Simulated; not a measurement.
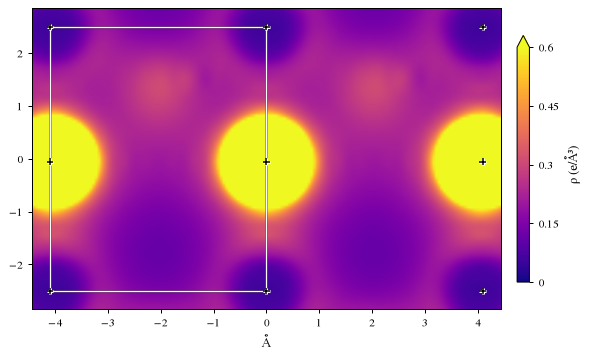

The valence electron density on a plane through atoms (crosses mark nuclei in the plane).

Computed with DFT PBEsol, scalar-relativistic, plane waves, PAW.

Candidates:
A. Al₃Cu₂, a = 4.09 Å, b = 4.09 Å, c = 4.99 Å, α = 90.00°, β = 90.00°, γ = 120.00°. Space group P-3m1; a cell that goes back to a database of computed crystals (as listed there, or changed since), not necessarily the ambient phase; computed without spin polarisation.
B. HfN, a = 3.61 Å, b = 3.61 Å, c = 4.52 Å, α = 90.00°, β = 90.00°, γ = 90.00°. Space group I-4m2; a structure from a database of computed crystals, not necessarily the ambient phase; changed on purpose from its base cell (strain +0.040 along x and y, -0.080 along z, atoms carried along); computed pressure about −5 GPa in this cell; computed without spin polarisation.

Question: Which candidate gave the map?

Answer: Candidate A: Al₃Cu₂ on the (100) plane of the conventional cell, which holds Al and Cu. Al–Cu (2.44 Å): ρ is about 0.33 e/Å³ halfway. Al–Cu (2.55 Å): the density is about 0.26 e/Å³ at the midpoint.

Timing: of two timed runs behind this (PBEsol single point; inputs of 2 to 5 atoms), the shorter took 18 s of wall time and the longer 21 s, on one thread of Intel Xeon at 2.7 GHz. The hosts were shared with other jobs. The program was a development build.
